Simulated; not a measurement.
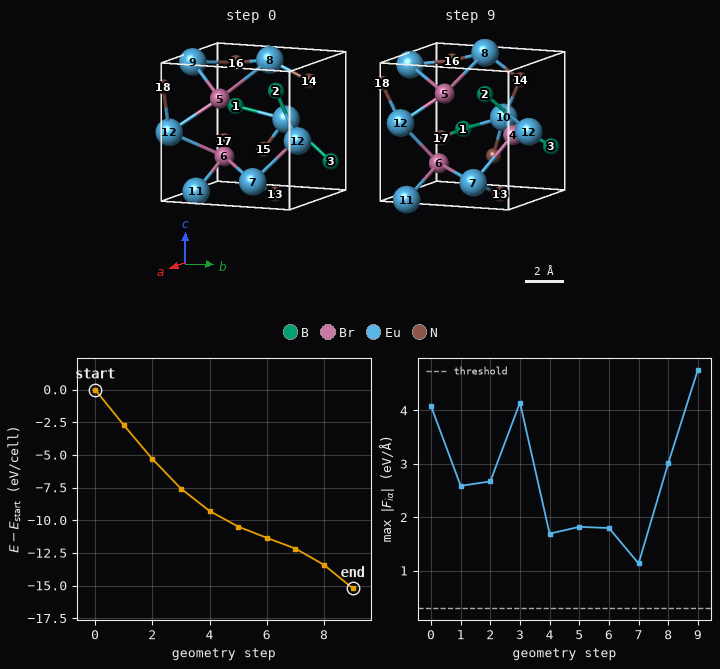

First and last geometry of a relaxation of an amorphous cell of composition Eu2BBrN2 (coarse preliminary run), with the history of the run. A ball-and-stick model of the cell of the calculation, seen slightly off an axis.

Method: DFT PBEsol, scalar-relativistic, plane waves, PAW.

Input
```yaml
crystal:
  lattice:
    - [7.423289002, 0.0, 0.0]
    - [0.0, 7.423289002, 0.0]
    - [0.0, 0.0, 7.423289002]
  atoms:
    - { symbol: B, position: [0.1490544589, 0.2080943417, 0.578231896] }
    - { symbol: B, position: [0.8948063662, 0.8492202615, 0.8353628191] }
    - { symbol: B, position: [0.1198549248, 0.9359219308, 0.2201243995] }
    - { symbol: Br, position: [0.4932314565, 0.8406265761, 0.4327163545] }
    - { symbol: Br, position: [0.7443680499, 0.3446509327, 0.7267582108] }
    - { symbol: Br, position: [0.6244931778, 0.3272333416, 0.2902455115] }
    - { symbol: Eu, position: [0.8702319862, 0.6561945458, 0.1620689289], spin: 7.24 }
    - { symbol: Eu, position: [0.3059754526, 0.5425862909, 0.9553596426], spin: 7.24 }
    - { symbol: Eu, position: [0.5383552483, 0.0429523311, 0.9434173836], spin: 7.24 }
    - { symbol: Eu, position: [0.1422992701, 0.5973710089, 0.5063290229], spin: 7.24 }
    - { symbol: Eu, position: [0.9107140443, 0.2326454782, 0.0721549477], spin: 7.24 }
    - { symbol: Eu, position: [0.8567548362, 0.9997016552, 0.4772906946], spin: 7.24 }
    - { symbol: "N", position: [0.6057253242, 0.7169524684, 0.038889838] }
    - { symbol: "N", position: [0.3006879777, 0.8481993128, 0.8214239926] }
    - { symbol: "N", position: [0.1480541678, 0.4256265251, 0.2797324091] }
    - { symbol: "N", position: [0.2207638856, 0.2413633768, 0.9053201465] }
    - { symbol: "N", position: [0.1203919874, 0.1053357183, 0.317794581] }
    - { symbol: "N", position: [0.9761395839, 0.0056858278, 0.8233559711] }
basis:
  ecutwfc: 420
kpoints:
  mp_grid: { grid: [1, 1, 1] }
hamiltonian:
  xc: pbesol
scf:
  occupations: { method: gaussian, width: 0.1 }
  lower_state_search: "off"
  convergence: { dr2_threshold: 0.0001 }
output:
  forces: true
  stress: false
  eigenvalues: true
  populations: true
magnetization:
  spin_polarized: true
relax:
  adjacent_minimum: "off"
  f_tol: 0.3
  max_steps: 10
```

Command:
```bash
dft run input.yaml --threads 8 --pin off --max-ram 14336MiB --backend cpu --events-out ev --progress --plain --runs-dir out
```

Read the history and describe the run.

Answer. The relaxation stopped without meeting its thresholds, so the last structure isn't shown to be converged. It used up its limit of 10 steps. Over 9 geometry steps the energy falls by 15.201 eV per cell of the calculation. The largest force component goes from 4.1 to 4.8 eV/Å. The atom that moves furthest is B1 (1.30 Å roughly along [0 1 −3]). Largest moves by element: B 1.30 Å, Eu 0.84 Å, N 0.77 Å, Br 0.45 Å. The cell stays as it was. Some distances before and after: B2–Eu9 5.053 → 3.632 Å, B2–N14 3.015 → 1.776 Å, Eu9–Eu11 3.246 → 4.477 Å, B2–Eu9 (another image) 3.117 → 4.325 Å. New bonds form, among them: B1–Eu11 (4.16 → 3.02 Å), B1–N17 (2.09 → 1.40 Å), Eu10–N14 (3.21 → 2.47 Å). Bonds break, among them: B2–Eu9 (3.12 → 4.33 Å). Among the angles between lasting bonds that change: Eu7–B2–Eu12 167.9° → 126.7°, N14–Eu9–N16 70.5° → 102.7°, Eu7–N15–Eu8 81.5° → 113.2°.

Limits of the set-up: the periodic images lie only 7.4 Å apart, so the values are limited by the cell's size; 4f states are treated without a Hubbard U.

The PBEsol relaxation behind this (18 atoms in its input) lasted 48 s of wall time on 8 threads of Arm Neoverse V1, with a peak memory of 0.71 GiB. The host was shared, so the time is rough. The program was a development build.
